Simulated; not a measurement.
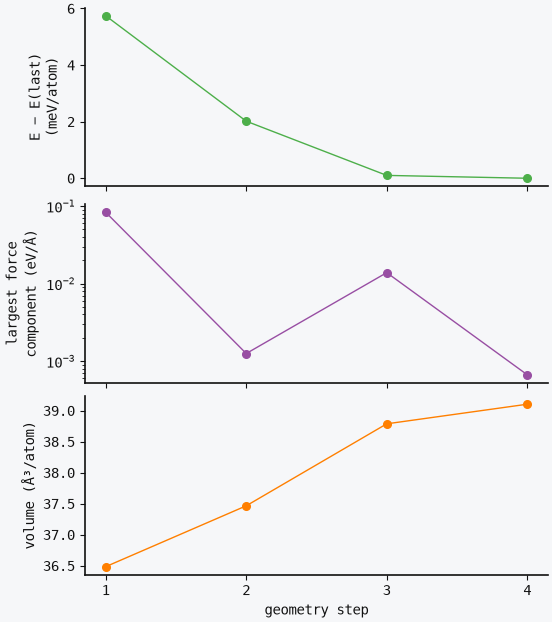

History of a geometry optimisation. CsICl$_{2}$ (R-3m, 4 atoms in the cell); DFT, PAW plane waves, PBE; cutoff 420 eV, 4×4×4 k-mesh, Methfessel–Paxton smearing of 0.0115 eV. Atoms and cell relax. A closing SCF on a freshly chosen basis isn't drawn.

The optimisation met its thresholds at geometry 4, counting the start as the first. The energy fell by about 5.7 meV/atom from the first step to the last. The largest force component goes from about 0.083 eV/Å at the start to 7 × 10⁻⁴ eV/Å at the end. The volume grows from 36.5 to 39.1 Å³ per atom (+7 %).

Run time: the run behind this (4 atoms in its input) took 34 s of wall time on one thread of Arm Neoverse N1, with a peak memory of 0.43 GiB. The host was shared, and the program was a development build.
